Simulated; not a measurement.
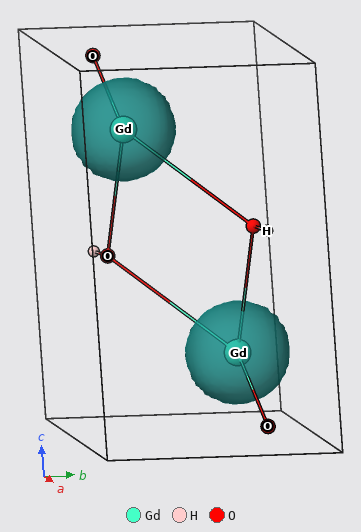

GdHO2. Isosurfaces of the magnetisation density (up minus down) at +0.5 (teal) and −0.5 e/Å³ (pink), seen slightly off an axis. Sticks mark near contacts.

Space group P2₁/m; a cell that goes back to a database of computed crystals (as listed there, or changed since), not necessarily the ambient phase; spin-polarised.

Theory: DFT PBEsol, scalar-relativistic, plane waves, PAW.

Core electrons are frozen (PAW), and the valence fields are smoothed inside the atomic spheres.

```xyz
8
Lattice="4.3100 0.0000 0.0050 0.0000 3.6765 0.0000 -1.9342 0.0000 5.7160" Properties=species:S:1:pos:R:3 pbc="T T T"
Gd    1.0659    2.7574    1.0905
Gd    1.3099    0.9191    4.6306
H     3.1384    2.7574    3.2854
H    -0.7626    0.9191    2.4357
O     3.2027    2.7574    0.2736
O    -0.8268    0.9191    5.4475
O     2.1663    2.7574    3.2087
O     0.2096    0.9191    2.5124
```

Where is the spin, and how is it ordered?

The largest spin moments sit on Gd: +6.8 μB (×2) in one cell of 8 atoms: parallel moments (a ferromagnetic arrangement) in this solution. The cell of the calculation (8 atoms) carries 14.0 μB of net spin moment. Only one sign reaches the isovalue.

Time and hardware: the PBEsol cell relaxation behind this (8 atoms in its input) took 90 s of wall time on 8 threads of Arm Neoverse N1, with a peak memory of 0.78 GiB. Launch command: `dft run input.yaml --threads 8 --pin off --max-ram 14336MiB --backend cpu --events-out ev --progress --plain --runs-dir out`. The host was shared, and the program was a development build.
